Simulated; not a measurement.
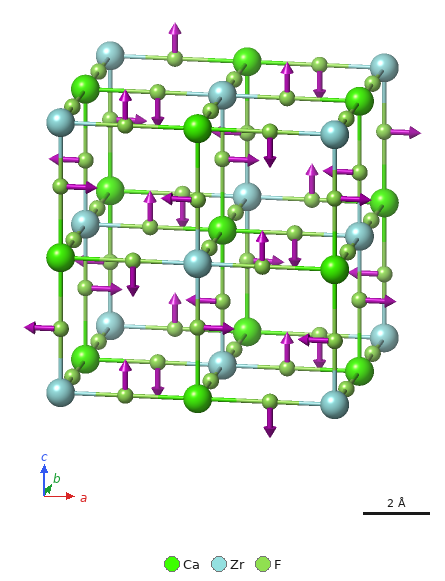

The lowest optical mode of crystalline CaZrF6, space group Fm-3m (No. 225), at the zone centre. The purple arrows give the relative displacements of the atoms. A ball-and-stick model of the conventional cell (4 times the calculation's cell), seen slightly off an axis. Lengths and directions refer to the drawn axes.

Computed with DFT PBEsol, scalar-relativistic, plane waves, PAW.

Input file:
```yaml
crystal:
  lattice:
    - [0.0, 4.2554424699, 4.2554424699]
    - [4.2554424699, 0.0, 4.2554424699]
    - [4.2554424699, 4.2554424699, 0.0]
  atoms:
    - { symbol: Ca, position: [0.5, 0.5, 0.5] }
    - { symbol: Zr, position: [0.0, 0.0, 0.0] }
    - { symbol: F, position: [0.763860058, 0.236139942, 0.236139942] }
    - { symbol: F, position: [0.236139942, 0.763860058, 0.763860058] }
    - { symbol: F, position: [0.236139942, 0.763860058, 0.236139942] }
    - { symbol: F, position: [0.763860058, 0.236139942, 0.763860058] }
    - { symbol: F, position: [0.236139942, 0.236139942, 0.763860058] }
    - { symbol: F, position: [0.763860058, 0.763860058, 0.236139942] }
basis:
  ecutwfc: 420
kpoints:
  mp_grid: { grid: [6, 6, 6] }
hamiltonian:
  xc: pbesol
scf:
  occupations: { method: gaussian, width: 0.05 }
output:
  eigenvalues: true
phonons:
  method: fd
  supercell: [1, 1, 1]
  amplitude: 0.02
  eigenvectors: true
  dielectric: false
```

Run as
```bash
dft run input.yaml --threads 2 --pin off --max-ram 5120MiB --backend cpu --events-out ev --progress --plain --runs-dir out
```

Frequencies are those without the non-analytic (LO–TO) term.

Q: Is the structure stable against all modes at this point?

A: Yes: this softest mode has a real frequency, and so have all others here. That speaks for this wave vector alone: the rest of the zone isn't judged here. This is the T₁g mode (triply degenerate; one member of the set is drawn) at 0.92 THz, the lowest optical level, silent by symmetry (neither infrared- nor Raman-active). The Ca and Zr atoms stay at rest; atoms of one kind move against one another, with no net shift of their sublattice; the Ca–F, F–Zr bond lengths don't change to first order, so for these it is a bending, tilting or sliding motion.

The PBEsol phonon run behind this took 34 s on 2 threads of AMD EPYC 7R43 (Zen 3), with a peak memory of 0.71 GiB. The host was shared, so the time is rough. The program was a development build.
